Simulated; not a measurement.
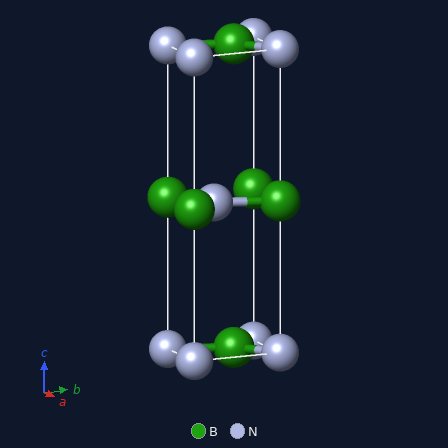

System: BN, space group P-6m2 (No. 187). The picture shows the cell.

Structure:
```
CELL_PARAMETERS angstrom
2.50021 0.00000 0.00000
-1.25011 2.16525 0.00000
0.00000 0.00000 6.50530
ATOMIC_POSITIONS crystal
B 0.00000 0.00000 0.50000
B 0.33333 0.66667 0.00000
N 0.00000 0.00000 0.00000
N 0.66667 0.33333 0.50000
```

How it was computed, with an electronic-structure code: Born effective charges by linear response at the zone centre, in units of the proton charge, Cartesian axes of the given cell; DFT, r2SCAN, plane waves, PAW. Level: r2SCAN, no spin polarisation.

| setting | value |
| --- | --- |
| periodic directions | 3 |
| potentials | PAW |
| wave cutoff | 500 eV |
| k mesh | 9×9×4 |

Describe the result: the mean Born effective charge of each atom. The cases: B 1; B 2; N 1; N 2.

B 1 and N 2 share the largest size, 2.08 e, and the charges add up to 0.00 e. B 2 is the most anisotropic: its diagonal components run from 0.71 to 2.71 e. The Born charge xx, in e, is 2.712 for B 1, 2.712 for B 2, −2.700 for N 1 and −2.725 for N 2. The Born charge zz, in e, is 0.828 for B 1, 0.711 for B 2, −0.761 for N 1 and −0.778 for N 2.

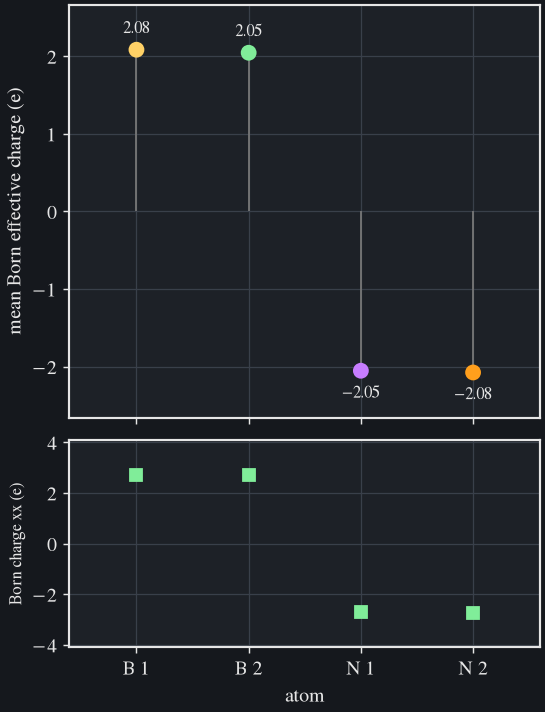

Timing: the run behind this (4 atoms in its input) took 69 s of wall time on 2 threads (processor not recorded). Command: `dft run input.yaml --threads 2 --pin off --max-ram 2211MiB --backend cpu --events-out ev --progress --plain --runs-dir out`. The program was a development build.
